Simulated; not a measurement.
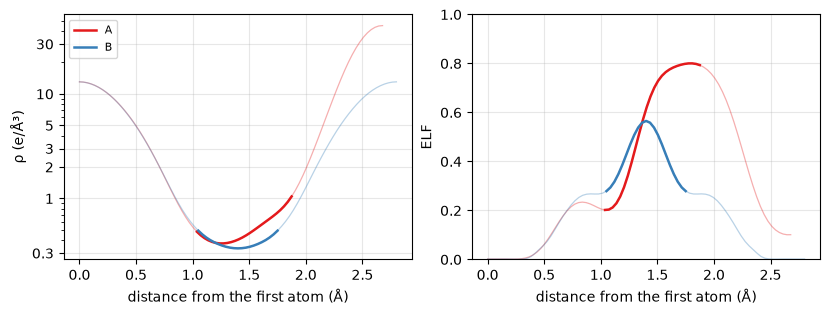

*InSe (slab). Valence charge density (pseudo) and electron localisation function along straight lines between neighbouring atoms. Thin, pale parts lie inside the atomic spheres.*

Changed on purpose from its base cell (strain along y +0.050, atoms relaxed).

Theory: DFT PBE+D3(BJ), scalar-relativistic, plane waves, PAW.

Core electrons are frozen (PAW), and the valence fields are smoothed inside the atomic spheres.

> Which curve belongs to which contact (In–In and In–Se)? The first atom named is at distance zero.

Curve A: In–Se (2.68 Å): ρ is about 0.38 e/Å³ halfway; the ELF is about 0.50 at the midpoint. Curve B: In–In (2.80 Å): ρ at the midpoint is about 0.33 e/Å³; the ELF reaches about 0.55 near the midpoint.

Time and hardware: the PBE+D3(BJ) relaxation behind this (4 atoms in its input) needed 3.1 min of wall time on 2 threads of Intel Xeon Platinum 8259CL (Skylake/Cascade Lake), with a peak memory of 1.1 GiB. The host was shared, and the program was a development build.
